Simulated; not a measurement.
# Elastic-constant calculation, with input and output: RbCl

RbCl (Fm-3m, 2 atoms in the cell), computed with DFT, LDA, all-electron LAPW.

The structure derives from an entry of the Crystallography Open Database. The run did not end well. Figures and captions count atoms from 1; the log counts them from 0 in places.

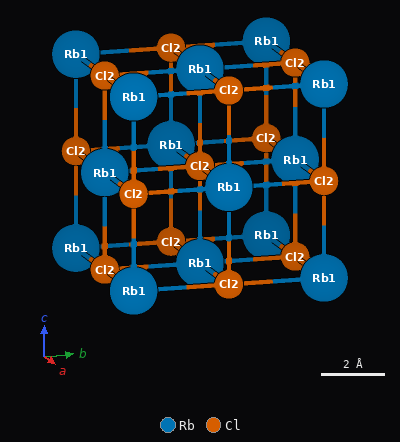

Figure 1. The input geometry (ball-and-stick view of the cell 4 times as large as that of the calculation, set on its symmetry axes, seen slightly off an axis; atoms are numbered from 1 in the order of the input). An atom can appear more than once, as a periodic image. Near neighbours in the periodic cell (some may lie outside the picture): Rb has 6 Cl at 3.19 Å; Cl has 6 Rb at 3.19 Å.

Input file
```yaml
crystal:
  lattice:
    - [0.0, 3.18854159403, 3.18854159403]
    - [3.18854159403, 0.0, 3.18854159403]
    - [3.18854159403, 3.18854159403, 0.0]
  atoms:
    - { symbol: Rb, position: [0.0, 0.0, 0.0] }
    - { symbol: Cl, position: [0.5, 0.5, 0.5] }
  symmetry: { detect: false }
kpoints:
  mp_grid: { grid: [6, 6, 6] }
scf:
  occupations: { method: fixed }
  n_extra_bands: 32
hamiltonian:
  xc: lda
  pseudopotentials: { kind: all_electron, lapw: { basis_error: 0.001 } }
elastic:
  mode: relaxed_ion
  stencil: two_point
  amplitude: 0.005
```

Launch command:
```bash
dft run input.yaml --threads 1 --pin off --max-ram 2560MiB --backend cpu --events-out ev --progress --plain --runs-dir out
```

What the program printed
```
LAPW: plane waves up to 6.188 Å⁻¹, error target 1.0e-3 eV per atom; small_component_spin mean_spin; Cl in spheres of 1.514 Å, 15 of its electrons in bands, Dirac shells []; Rb in spheres of 1.578 Å, 25 of its electrons in bands, Dirac shells [] (how accurate: hamiltonian.pseudopotentials.lapw.basis_error, Limitations)
scf.n_extra_bands = 32 over 20 filled bands (N_el = 40.0): the run solves 52 bands
Engine: dft, aarch64-unknown-linux-gnu
Pseudopotentials: kind: all_electron
Pseudopotential: Rb, LAPW, valence charge 25, lapw/all_electron/scalar/gaussian/Rb, Koelling and Harmon's equation, gaussian nucleus
Pseudopotential: Cl, LAPW, valence charge 15, lapw/all_electron/scalar/gaussian/Cl, Koelling and Harmon's equation, gaussian nucleus
Functional definition: SPW92
  exchange = slater_x
  correlation = pw_c
davidson cushion auto → on  (no smearing: the cushion is to keep the highest requested band from converging to the state above it; pin scf.eigensolver.cushion to override)
Crystal: 2 atoms, lattice volume = 64.835 Å³
Basis set: ecut = 145.90937919240747 eV, 259 PW (Γ), exchange–correlation at level 2
Bands: 52, of which v1, the nominal top of the filled ones, is band 20 counted from 1 (19 counted from 0)
Symmetry: 1 space group operations
k-points: 112 of 216 (time reversal used)
Non-local potential: Rb, projectors of the file, none
Non-local potential: Cl, projectors of the file, none
Initial density: superposition of atomic densities (chi_scale 0.1, normalization cell, long waves kept (reshape's long-wave potential 0.00 eV rms))
Initial wavefunctions: plane waves of lowest kinetic energy (no species holds an atomic orbital)
Functional: x = slater, c = lda
iter 1 solved again at ethr=1.30e-3 eV; its pass at ethr=1.00e-1 eV (dr2=5.22e-1 eV) is discarded
SCF iter   1: F=—  HF=-93553.102412 eV  |F-HF|=—  |Δ(HF+E_count)|=         —  Δρ=1.82e-2  dr2=5.22e-1  ethr=1.30e-3  ⟨swp⟩=2.5  Hψ=34982  notcnv=0
preconditioner: auto → none  [insulator: Δε(μ)=5.796 eV  Ē_g=26.098 eV  n_scr=14 (ndim 8)  ℏωp=17.3 eV  f_vac=0.177  ε∞_Penn≈1.4]
iter 2 solved again at ethr=3.23e-5 eV; its pass at ethr=1.30e-3 eV (dr2=1.29e-2 eV) is discarded
SCF iter   2: F=—  HF=-93552.782826 eV  |F-HF|=—  |Δ(HF+E_count)|=   3.20e-1  Δρ=3.32e-3  dr2=1.29e-2  ethr=3.23e-5  ⟨swp⟩=2.9  Hψ=29738  notcnv=0
SCF iter   3: F=—  HF=-93552.766550 eV  |F-HF|=—  |Δ(HF+E_count)|=   1.63e-2  Δρ=2.69e-3  dr2=1.11e-2  ethr=3.23e-5  ⟨swp⟩=3.0  Hψ=17730  notcnv=0
SCF iter   4: F=—  HF=-93552.766349 eV  |F-HF|=—  |Δ(HF+E_count)|=   2.02e-4  Δρ=8.75e-4  dr2=1.16e-3  ethr=2.77e-5  ⟨swp⟩=2.9  Hψ=15346  notcnv=0
SCF iter   5: F=—  HF=-93552.766347 eV  |F-HF|=—  |Δ(HF+E_count)|=   1.92e-6  Δρ=1.47e-4  dr2=3.12e-5  ethr=2.91e-6  ⟨swp⟩=3.0  Hψ=17520  notcnv=0
SCF iter   6: F=—  HF=-93552.766354 eV  |F-HF|=—  |Δ(HF+E_count)|=   7.75e-6  Δρ=1.96e-5  dr2=4.80e-7  ethr=7.79e-8  ⟨swp⟩=3.0  Hψ=18687  notcnv=0
SCF iter   7: F=—  HF=-93552.766355 eV  |F-HF|=—  |Δ(HF+E_count)|=   4.39e-7  Δρ=1.41e-6  dr2=3.03e-9  ethr=1.20e-9  ⟨swp⟩=3.4  Hψ=19648  notcnv=0
SCF iter   8: F=—  HF=-93552.766355 eV  |F-HF|=—  |Δ(HF+E_count)|=  5.53e-10  Δρ=1.13e-7  dr2=8.39e-12  ethr=9.36e-12 (applied; sched 7.57e-12)  ⟨swp⟩=3.2  Hψ=19411  notcnv=0  defer=1
SCF iter   9: F=—  HF=-93552.766355 eV  |F-HF|=—  |Δ(HF+E_count)|=  1.46e-10  Δρ=2.03e-8  dr2=2.63e-13  ethr=8.14e-12 (applied; sched 1.00e-12)  ⟨swp⟩=2.1  Hψ=16254  notcnv=0
SCF iter  10: F=-93552.766355 eV  HF=-93552.766355 eV  |F-HF|=7.28e-11  |Δ(HF+E_count)|=  5.82e-11  Δρ=7.09e-10  dr2=3.23e-16  ethr=8.19e-12 (applied; sched 1.00e-12)  ⟨swp⟩=2.1  Hψ=16255  notcnv=0
SCF 1 converged in 10 iterations: F = -93552.766355 eV  dr2 = 3.23e-16
Crystal: 2 atoms, lattice volume = 64.510 Å³
Basis set: ecut = 146.39777935709722 eV, 259 PW (Γ), exchange–correlation at level 2
Initial density: handed on by an earlier stage of this run
Initial wavefunctions: plane waves of lowest kinetic energy (no species holds an atomic orbital; no wavefunctions were taken with the density)
iter 1 solved again at ethr=2.87e-8 eV; its pass at ethr=1.00e-1 eV (dr2=1.15e-5 eV) is discarded
SCF iter   1: F=—  HF=-93552.766074 eV  |F-HF|=—  |Δ(HF+E_count)|=         —  Δρ=9.36e-5  dr2=1.15e-5  ethr=2.87e-8  ⟨swp⟩=6.8  Hψ=48916  notcnv=0
preconditioner: auto → none  [insulator: Δε(μ)=4.859 eV  Ē_g=25.891 eV  n_scr=14 (ndim 8)  ℏωp=17.3 eV  f_vac=0.282  ε∞_Penn≈1.4]
SCF iter   2: F=—  HF=-93552.766067 eV  |F-HF|=—  |Δ(HF+E_count)|=   7.06e-6  Δρ=3.20e-5  dr2=1.24e-6  ethr=2.87e-8  ⟨swp⟩=2.9  Hψ=16489  notcnv=0
SCF iter   3: F=—  HF=-93552.766066 eV  |F-HF|=—  |Δ(HF+E_count)|=   6.09e-7  Δρ=1.28e-5  dr2=2.08e-7  ethr=3.10e-9  ⟨swp⟩=2.2  Hψ=16273  notcnv=0
iter 4 solved again at ethr=5.76e-12 eV; its pass at ethr=5.19e-10 eV (dr2=2.30e-9 eV) is discarded
SCF iter   4: F=—  HF=-93552.766066 eV  |F-HF|=—  |Δ(HF+E_count)|=   4.41e-8  Δρ=2.04e-6  dr2=2.30e-9  ethr=7.18e-12 (applied; sched 5.76e-12)  ⟨swp⟩=3.4  Hψ=30853  notcnv=0  defer=1
SCF iter   5: F=—  HF=-93552.766066 eV  |F-HF|=—  |Δ(HF+E_count)|=   2.87e-9  Δρ=9.10e-8  dr2=3.55e-12  ethr=9.10e-12 (applied; sched 5.75e-12)  ⟨swp⟩=3.0  Hψ=18767  notcnv=0  defer=1
```

What the run reported

| quantity | value |
| --- | --- |
| outcome | stopped at the time limit |
| space group (tolerance 0.01 Å) | Fm-3m (225) |
| hardware | 1 thread of Arm Neoverse V2, 24 GiB of memory available, shared host |
| wall time | 2 min |
| peak memory | 0.51 GiB |

What went wrong

Settings chosen away from the usual ones: crystal.symmetry = {"detect": false}, scf.n_extra_bands = 32. The run was cut off by its time limit, so the output is incomplete.
